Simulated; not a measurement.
## Mending a single-point calculation on InAgO$_{2}$

System: InAgO$_{2}$ (R-3m, 4 atoms in the cell).
Method of run A: DFT PBE, scalar-relativistic, plane waves, PAW.

The structure derives from an entry of the Crystallography Open Database. Text and figures count atoms from 1; the logs count them from 0 in places.

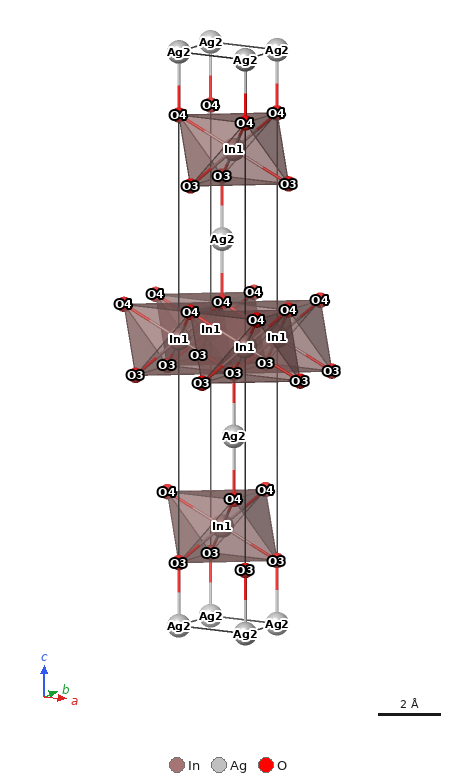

Figure 1. The input geometry (polyhedral view of the cell 3 times as large as that of the calculation, set on its symmetry axes, seen slightly off an axis; polyhedra are completed across the faces of the cell; atoms are numbered from 1 in the order of the input).

Input file, run A:
```yaml
crystal:
  lattice:
    - [1.6383995577, 0.9459304257, 6.29263]
    - [-1.6383995577, 0.9459304257, 6.29263]
    - [0.0, -1.8918608513, 6.29263]
  atoms:
    - { symbol: In, position: [0.5, 0.5, 0.5] }
    - { symbol: Ag, position: [0.0, 0.0, 0.0] }
    - { symbol: O, position: [0.11, 0.11, 0.11] }
    - { symbol: O, position: [0.89, 0.89, 0.89] }
basis:
  ecutwfc: "18 Ha"
kpoints:
  mp_grid: { grid: [6, 6, 6] }
hamiltonian:
  xc: pbe
scf:
  occupations: { method: gaussian, width: 0.1 }
  n_extra_bands: 0
  max_iter: 59
output:
  forces: true
  stress: true
  eigenvalues: true
```

Command:
```bash
dft run input.yaml --threads 1 --pin off --max-ram 1331MiB --backend cpu --events-out ev --progress --plain --runs-dir out
```

Hardware: 1 CPU thread, shared host.

Output (run A):
```
Error: inconsistent input (scf.n_extra_bands, scf.occupations.method): n_bands = 22 leaves no empty band above the 22 bands per channel that the deck's 44 electrons occupy, and the occupations search for the Fermi level (a smearing at a finite width, or tetrahedra): a level found among occupied bands alone can fill a metal as an insulator; raise scf.n_extra_bands until at least 23 bands are solved (omitted, it auto-derives to 27) (see scf.n_extra_bands in the input reference)
```

**What should be changed in this input?**

The program refused the input: “inconsistent input (scf.n_extra_bands, scf.occupations.method): n_bands = 22 leaves no empty band above the 22 bands per channel that the deck's 44 electrons occupy, and the occupations search for the Fermi level (a smearing at a finite width, or tetrahedra): a level found among occupied bands alone can fill a metal as an insulator …”

A run of the same system that converges differs from this input as follows (lines with − go, lines with + come):
```diff
-  n_extra_bands: 0
```

Output, shortened to warnings, some set-up lines, iterations and results (run B):
```
Basis set: ecut = 489.804952427784 eV, 1445 PW (Γ), FFT grids on a1−a3, a2−a3, a3, exchange–correlation on 48×48×96 points (8 copies of the dense FFT grid, shifted against one another)
Symmetry: 12 space group operations
k-points: 32 of 216
Initial density: superposition of atomic densities (neutral atoms: chi_scale 0, normalization atom), corrected by the library's trained network
[...]
SCF iter   1: F=—  HF=-14322.429131 eV  |F-HF|=—  |Δ(HF+E_count)|=         —  Δρ=1.67e-3  dr2=2.64e-3  ethr=1.77e-3  ⟨swp⟩=5.8  Hψ=3354  notcnv=0
SCF iter   2: F=—  HF=-14322.429687 eV  |F-HF|=—  |Δ(HF+E_count)|=   5.56e-4  Δρ=9.05e-4  dr2=7.61e-4  ethr=5.99e-6  ⟨swp⟩=2.2  Hψ=1660  notcnv=0
SCF iter   3: F=—  HF=-14322.429644 eV  |F-HF|=—  |Δ(HF+E_count)|=   4.32e-5  Δρ=2.66e-4  dr2=8.64e-5  ethr=1.73e-6  ⟨swp⟩=2.1  Hψ=1177  notcnv=0
SCF iter   4: F=—  HF=-14322.429619 eV  |F-HF|=—  |Δ(HF+E_count)|=   2.48e-5  Δρ=9.84e-5  dr2=7.02e-6  ethr=1.96e-7  ⟨swp⟩=2.0  Hψ=1174  notcnv=0
SCF iter   5: F=—  HF=-14322.429620 eV  |F-HF|=—  |Δ(HF+E_count)|=   5.16e-7  Δρ=3.58e-5  dr2=6.10e-7  ethr=1.60e-8  ⟨swp⟩=2.6  Hψ=1430  notcnv=0
SCF iter   6: F=-14322.429620 eV  HF=-14322.429620 eV  |F-HF|=2.61e-8  |Δ(HF+E_count)|=   2.50e-7  Δρ=8.15e-6  dr2=2.80e-8  ethr=2.27e-10  ⟨swp⟩=8.5  Hψ=3888  notcnv=0
SCF 1 converged in 6 iterations: F = -14322.429620 eV  dr2 = 2.80e-8
SCF converged after 6 iterations
Free energy (F): -14322.429620 eV
Harris-Foulkes:  -14322.429620 eV  (|F-HF|=2.61e-8)
Internal energy: -14322.429589 eV  (E = F + TS)
E sigma→0 (E₀):  -14322.429605 eV
Entropy (-TS):   -0.000031 eV (-0.008 meV/atom)
Fermi energy:    10.234863 eV
--- Per-component energies (eV) ---
  E_band       = -329.558692
  E_kinetic    = 1123.161799
  E_local      = -4419.475522  (includes V_loc(G=0)·N_el)
  E_nonlocal   = 549.560132
  E_hartree    = 1866.715931
  E_xc         = -545.123054
  E_vxc        = -519.434090  (∫ρ·V_xc dr)
  E_paw        = -8380.154267  (= ΣΔE_a)
  E_vpaw       = -796.804407  (= ΣTr[D̂ρ^β])
  E_aug_tail   = 0.002457  (compensation charges beyond the density's cutoff)
  E_ewald      = -4517.117066
  E_smearing   = -0.000031  (= −TS)
  E_closure    = 0.000000  (closes the sum)
  Σ components = -14322.429620   (vs F -14322.429620, Δ=0.00e0)
--- Forces (eV/Å), atoms counted from 1 ---
  atom   1  In     0.00000000     0.00000000     0.00000000
  atom   2  Ag    -0.00000000     0.00000000     0.00000000
  atom   3  O     -0.00000000    -0.00000000    -0.22134447
  atom   4  O      0.00000000     0.00000000     0.22134447
  max |Σ_I F_I| component: 5.55e-17 eV/Å
--- Stress (GPa, compression-positive) ---
        5.874873       0.000000      -0.000000
        0.000000       5.874873       0.000000
       -0.000000       0.000000       5.958688
  P = ⅓ Tr σ = 5.9028 GPa (59.028 kbar)
```

The two runs side by side:

```csv
quantity,run A,run B
outcome,refused,converged
free energy per atom (eV),–,−3580.6074
gap on the mesh (eV),–,0.37
pressure (GPa),–,5.90
volume per atom (Å³),–,14.63
largest force (eV/Å),–,0.221
SCF iterations,–,6
irreducible k-points,–,32
plane waves at Γ,–,1445
```

Notes on run B: The cell is under a pressure of 5.9 GPa at this level, so it is not at its equilibrium volume.
